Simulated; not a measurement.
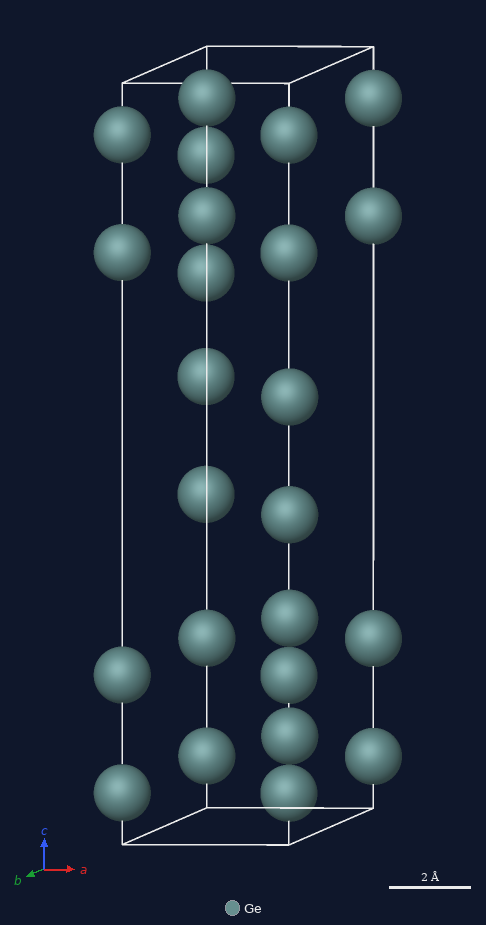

Shown here is a spheres-only view of the crystal, taken from a general direction. The edges of the conventional unit cell are marked.

Caption:

The element is germanium. Space group: R-3m (No. 166). Lattice: rhombohedral (trigonal R). The cell holds twelve atoms. Ge takes two kinds of site: 6c with four Ge in a tetrahedral arrangement at about 2.5 to 2.7 Å; 6c with three Ge in a trigonal pyramidal arrangement at about 2.5 Å.

Starting structure: a structure listed in the Materials Project, with elements exchanged, so it need not be a known form of the compound. The final geometry of a relaxation with DFT PBE, scalar-relativistic, plane waves, PAW is shown.

Cost: the PBE cell relaxation behind this (4 atoms in its input) needed 5.3 min on one thread of Intel Xeon Platinum 8488C (Sapphire Rapids), with a peak memory of 0.74 GiB. The host was shared, so the time is rough. The program was a development build.
